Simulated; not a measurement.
```
Sn O
1.0
     3.35500    0.00000    0.00000
     0.00000    5.67410    0.00000
     0.00000    0.00000    4.22197
Sn O
2 2
Direct
  0.00000 0.23191 0.51314
  0.50000 0.76809 0.01314
  0.00000 0.89125 0.73686
  0.50000 0.10875 0.23686
```

Space group Pmn2₁; a cell that goes back to a database of computed crystals (as listed there, or changed since), not necessarily the ambient phase; not relaxed (largest force 0.7 eV/Å); computed pressure about −5 GPa in this cell.

All numbers below come from DFT LDA, scalar-relativistic, plane waves, PAW.

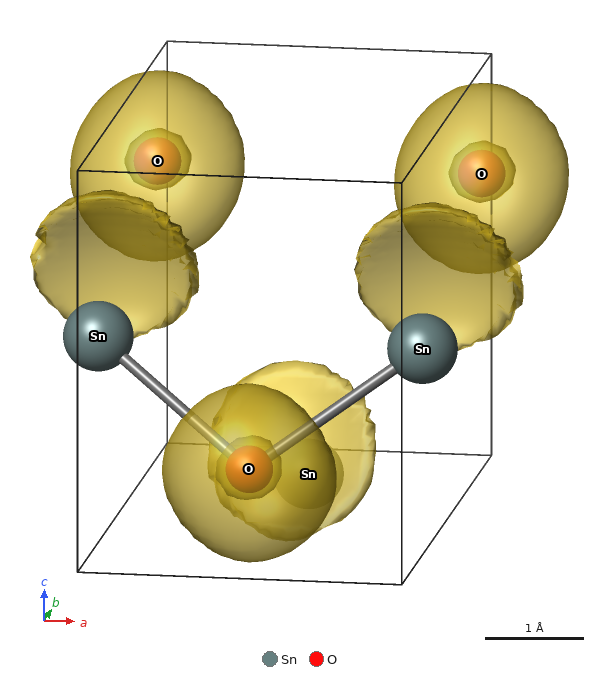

SnO. Isosurface of the electron localisation function at 0.65 (yellow), seen at an oblique angle. Core shells and regions of very low density are left out. Sticks mark near contacts.

In a PAW calculation such maps are meaningful between the atoms, not at the nuclei.

Q: Identify the bonds, lone pairs and shells in this picture.

A: At this value the surface marks out two lobes on Sn, pointing away from the bonds (lone pairs) and two regions wrapped around O (the valence shell of each), counted in one cell of 4 atoms. Any copies at cell faces, edges or corners count once. Along the contacts the grid gives the following. Sn–O (2.15 Å): the ELF peaks at about 0.80 in the valence shell of O, 0.6 Å from its nucleus, and is about 0.25 at the midpoint: no localised pair shows between them.

A run of the LDA single point behind this (4 atoms in its input) took 17 s of wall time on one thread of Arm Neoverse V1, with a peak memory of 0.37 GiB. The command was `dft run input.yaml --threads 1 --pin off --max-ram 2560MiB --backend cpu --events-out ev --progress --plain --runs-dir out`. The host was shared with other jobs. The program was a development build.
